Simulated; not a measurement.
# Calculations on AgB₂

### Relaxation

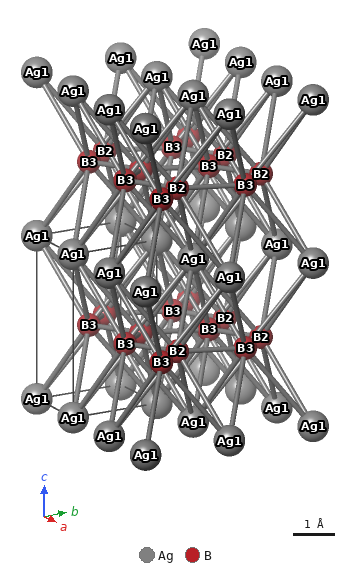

Crystalline AgB₂ (set up in P6/mmm), before the relaxation. A ball-and-stick model of the cell of the calculation, repeated 3 × 2 × 2 with one cell outlined, seen slightly off an axis.

Case: relaxed at -3 GPa.

All numbers below come from DFT PBE, scalar-relativistic, plane waves, PAW.

The input:
```yaml
crystal:
  lattice:
    - [3.0509194382, 0.0, 0.0]
    - [-1.5254597191, 2.6421737383, 0.0]
    - [0.0, 0.0, 4.0956006562]
  atoms:
    - { symbol: Ag, position: [0.0, 0.0, 0.0] }
    - { symbol: B, position: [0.3333333333, 0.6666666667, 0.5] }
    - { symbol: B, position: [0.6666666667, 0.3333333333, 0.5] }
basis:
  ecutwfc: 420
kpoints:
  mp_grid: { grid: [18, 18, 10] }
hamiltonian:
  xc: pbe
scf:
  occupations: { method: gaussian, width: 0.1 }
output:
  forces: true
  stress: true
  eigenvalues: true
relax:
  adjacent_minimum: "off"
  f_tol: 0.008
  max_steps: 50
  cell: { stress_tol: 0.08, p_target: -3.0 }
```

Command:
```bash
dft run input.yaml --threads 1 --pin off --max-ram 2560MiB --backend cpu --events-out ev --progress --plain --runs-dir out
```

> Predict the outcome.

No atom moves by more than 0.005 Å relative to the cell. The volume changes by −0.5 %, with a = b 3.051 → 3.037 Å (−0.4 %), c 4.096 → 4.110 Å (+0.4 %). Among the contacts that change: B2–B3 1.761 → 1.754 Å. The space group stays P6/mmm (No. 191). The energy falls by 1.7 meV per atom in 2 accepted moves (3 points after the start). With the target pressure of -3 GPa, the enthalpy E + pV changes by −0.5 meV per atom. All forces vanish by symmetry, so only the cell relaxes. Pressure: −4.10 GPa at the start and −3.00 GPa at the end. At 1 point the geometry stayed and the basis and grid were re-selected for the new cell (energy shift of 0.1 meV per atom at most each time).

### Relaxation

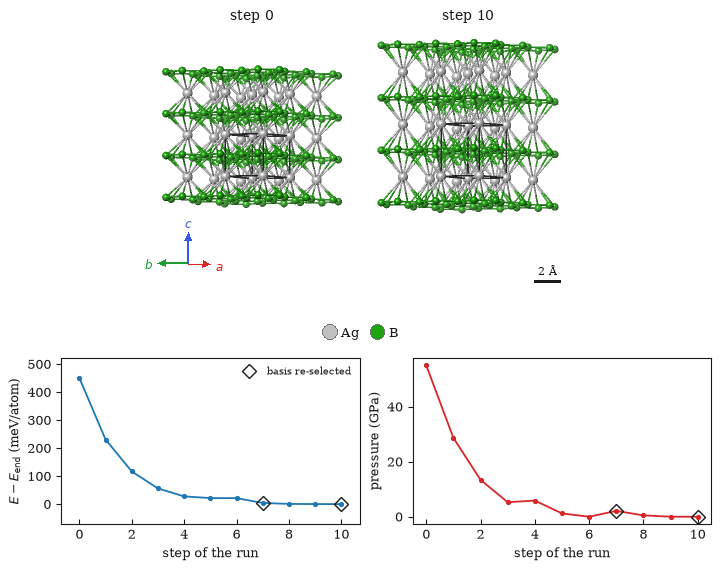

First and last geometry of a relaxation of crystalline AgB$_{2}$ (set up in P6/mmm) (coarse preliminary run), with the history of the run. A ball-and-stick model of the cell of the calculation, repeated 2 × 2 × 2 with one cell outlined, seen from a free direction.

Computed with DFT PBE, scalar-relativistic, plane waves, PAW.

Input
```yaml
crystal:
  lattice:
    - [3.0000016405, 0.0, 0.0]
    - [-1.5000008203, 2.5980776321, 0.0]
    - [0.0, 0.0, 3.24]
  atoms:
    - { symbol: Ag, position: [0.0, 0.0, 0.0] }
    - { symbol: B, position: [0.3333333333, 0.6666666667, 0.5] }
    - { symbol: B, position: [0.6666666667, 0.3333333333, 0.5] }
basis:
  ecutwfc: 420
kpoints:
  mp_grid: { grid: [6, 6, 6] }
hamiltonian:
  xc: pbe
scf:
  occupations: { method: gaussian, width: 0.1 }
output:
  forces: true
  stress: true
  eigenvalues: true
relax:
  adjacent_minimum: "off"
  f_tol: 0.05
  max_steps: 80
  cell: { stress_tol: 0.5 }
```

Launched with:
```bash
dft run input.yaml --threads 1 --pin off --max-ram 2560MiB --backend cpu --events-out ev --progress --plain --runs-dir out
```

What do the curves and the structures tell?

It converged. The energy falls by 451 meV per atom in 8 accepted moves (10 points after the start). All forces vanish by symmetry, so only the cell relaxes. Pressure: 55.02 GPa at the start and −0.01 GPa at the end. At 2 points the geometry stayed and the basis and grid were re-selected for the new cell (energy shift of 17.2 meV per atom at most each time). No atom moves by more than 0.005 Å relative to the cell. The drawn cell changes as follows: a = b 3.000 → 3.023 Å (+0.8 %), c 3.240 → 4.059 Å (+25.3 %); the volume changes by +27.2 %. Near-neighbour distances that change, for instance: Ag1–B2 2.372 → 2.677 Å, B2–B3 1.732 → 1.745 Å. The space group stays P6/mmm (No. 191).

### Series

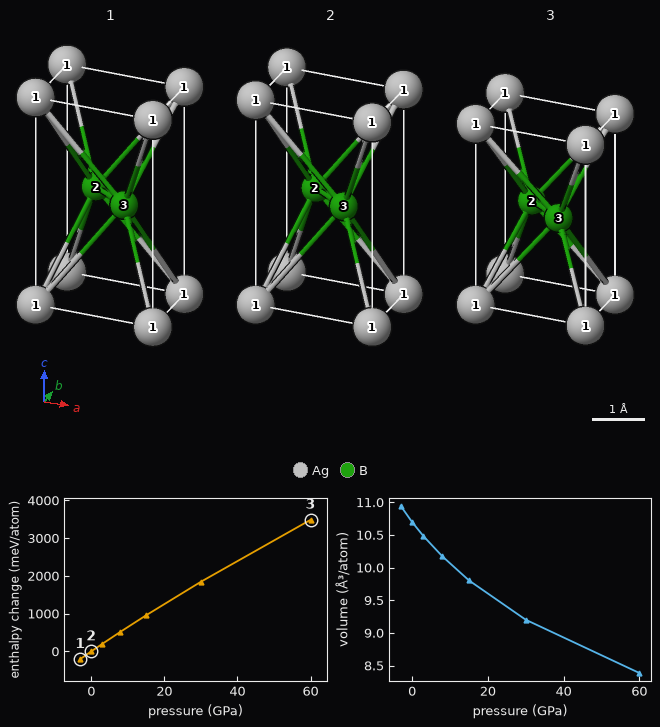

Members of a series of calculations on solid AgB2 (set up in P6/mmm), marked on the first curve. The picture is a ball-and-stick view of the cell of the calculation, seen slightly off an axis.

The calculation used an electronic-structure code, DFT PBE, scalar-relativistic, plane waves, PAW. Settings: plane-wave cutoff 420 eV; occupations gaussian; smearing width 0.1 eV; no spin polarisation. The k-mesh is chosen for each cell (18×18×10, 18×18×12).

Question: Describe the series.

Answer: The structure is relaxed at several pressures. 1 (pressure −3.0 GPa): enthalpy change −203 meV/atom, volume 10.95 Å³ per atom. 2 (pressure 0.0 GPa): enthalpy change 0.0 meV/atom, volume 10.70 Å³ per atom. 3 (pressure 60.0 GPa): enthalpy change 3486 meV/atom, volume 8.39 Å³ per atom. The rest compares 1 with 3. The drawn cell changes as follows: a = b 3.037 → 2.845 Å (−6.3 %), c 4.110 → 3.588 Å (−12.7 %); the volume changes by −23.4 %. Among the bonded contacts that change: Ag–B 2.702 → 2.433 Å, B–B 1.754 → 1.643 Å.

Run times: 8 of the runs behind this (inputs of 3 atoms) needed 28 to 51 s of wall time each (median 34 s), on one thread of Arm Neoverse V1 or Intel Xeon at 2.5 GHz (Skylake/Cascade Lake). The hosts were shared with other jobs. The program was a development build.
